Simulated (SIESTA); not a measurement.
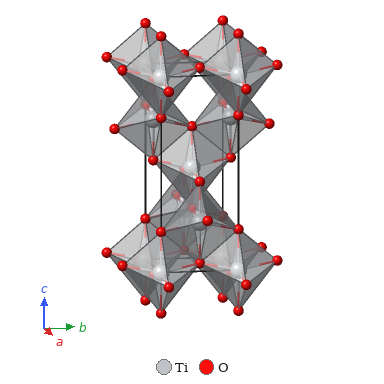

System: TiO₂, space group I4_1/amd (No. 141). The picture shows the conventional cell.

The given structure:
```
Ti O
1.0
    -1.89210    1.89210    4.75730
     1.89210   -1.89210    4.75730
     1.89210    1.89210   -4.75730
Ti O
2 4
Direct
  0.75000 0.25000 0.50000
  0.00000 0.00000 0.00000
  0.79190 0.79190 0.00000
  0.54190 0.04190 0.50000
  0.95810 0.45810 0.50000
  0.20810 0.20810 0.00000
```

How it was computed, with SIESTA 5.4.2: DFT in numerical atomic orbitals with pseudopotentials, no spin polarisation; energies at scaled volumes of the given cell, shape and fractions fixed, counted from the fit's minimum, third-order Birch-Murnaghan fit. Level: LDA.

```tsv
setting	value
k mesh	8×8×8
occupations	Fermi–Dirac
smearing width	0.05 eV
potentials	PseudoDojo 0.4 standard, converted to PSML, two zetas on semicore shells
program settings	basis DZP, mesh cutoff 800 Ry
```

Describe the result: the energy and pressure against volume. The volume takes the values 10.67, 10.90, 11.13, 11.35, 11.58, 11.81, 12.04 Å³/atom.

A third-order Birch–Murnaghan fit gives V0 = 11.23 Å³/atom, B0 = 232 GPa and B′ = 4.2. The energy is 22.16 meV/atom at volume 10.67 Å³/atom and 36.67 meV/atom at 12.04 Å³/atom; the lowest computed point is at volume 11.13 Å³/atom (0.74 meV/atom), in a single well. The pressure falls from 13.22 GPa at volume 10.67 Å³/atom to −13.80 GPa at 12.04 Å³/atom, and changes sign near 11.24 Å³/atom.

```
volume (Å³/atom)  energy (meV/atom)  pressure (GPa)
           10.67              22.16           13.22
           10.90               7.57            7.47
           11.13               0.74            2.27
           11.35               0.91           -2.42
           11.58               7.37           -6.62
           11.81              19.48          -10.40
           12.04              36.67          -13.80
```

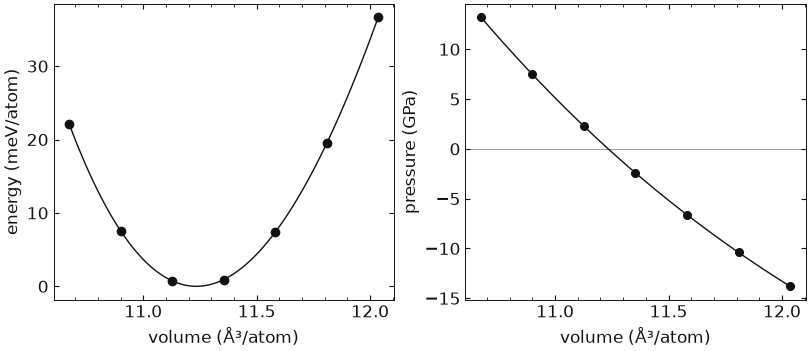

Note: mulliken charges mean little with such far-reaching orbitals; the atomic fractions, and in a volume scan the shape, are frozen while scaling, which makes layered, chain and framework solids too stiff.

Cost: a run of the LDA equation of state behind this (6 atoms in its input) took 24 min (wall time) on one thread of Intel Xeon Platinum 8259CL (Skylake/Cascade Lake). The host was shared, so the time is rough.
